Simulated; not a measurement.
```
CELL_PARAMETERS angstrom
8.70673 0.00000 0.00000
0.00000 8.44837 0.00000
-0.32427 0.00000 6.11950
ATOMIC_POSITIONS crystal
Cs 0.41099 0.50000 0.58661
Cs 0.91099 0.00000 0.58661
Ge 0.37265 0.00000 0.13414
Ge 0.87265 0.50000 0.13414
I 0.41162 0.00000 0.58077
I 0.91162 0.50000 0.58077
I 0.16437 0.24444 0.09324
I 0.66437 0.74444 0.09324
I 0.16437 0.75556 0.09324
I 0.66437 0.25556 0.09324
```

Space group Cm. Spin-orbit coupling, left out here, splits and shifts the levels of such heavy elements, by tenths of an eV up to several eV. The cell comes from a database of computed structures, not from a measurement.

Level of theory: DFT PBE, scalar-relativistic, plane waves, PAW.

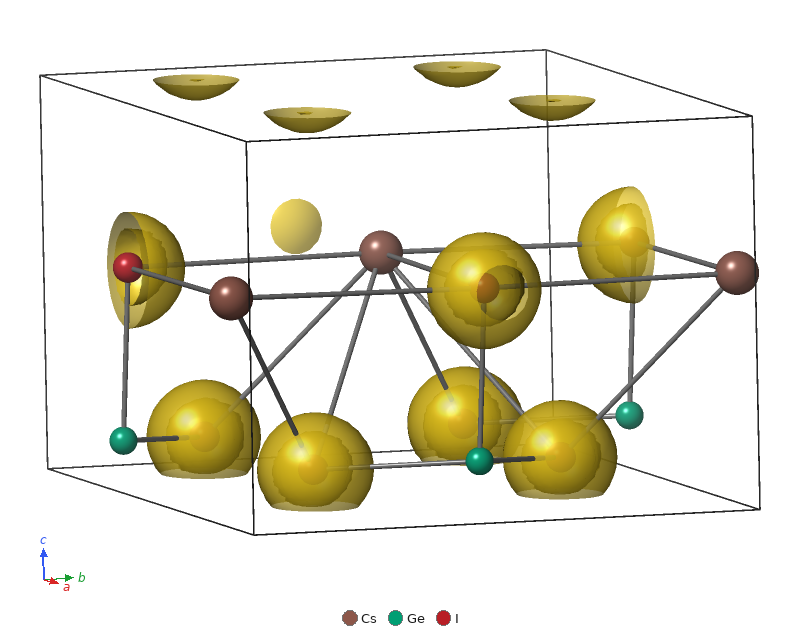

CsGeI3. Density of the Kohn–Sham states from −12.9 to −11.9 eV about the valence-band maximum (a separate group of bands), scaled to one electron a cell: yellow surface at 0.05 1/Å³, in the conventional cell seen slightly off an axis.

In a PAW calculation such maps are meaningful between the atoms, not at the nuclei.

Question: Describe these states.

Answer: Löwdin projections on the PAW files' atomic orbitals give I 5s (90 %).
In space (atomic cells sized by Bader volumes) the density divides as I about 95 %, Ge little and Cs little.
The group holds 6 electrons when full, in the cell of the calculation (5 atoms).
Little of the density lies between the atoms' surroundings.

Run times: of two timed runs behind this (inputs of 5 atoms), the shorter needed 13 s of wall time and the longer 38 s, on 2 threads of Intel Xeon at 2.7 GHz. Launch command: `dft run input.yaml --threads 2 --pin off --max-ram 4096MiB --backend cpu --events-out ev --progress --plain --runs-dir out`. The hosts were shared with other jobs. The program was a development build.
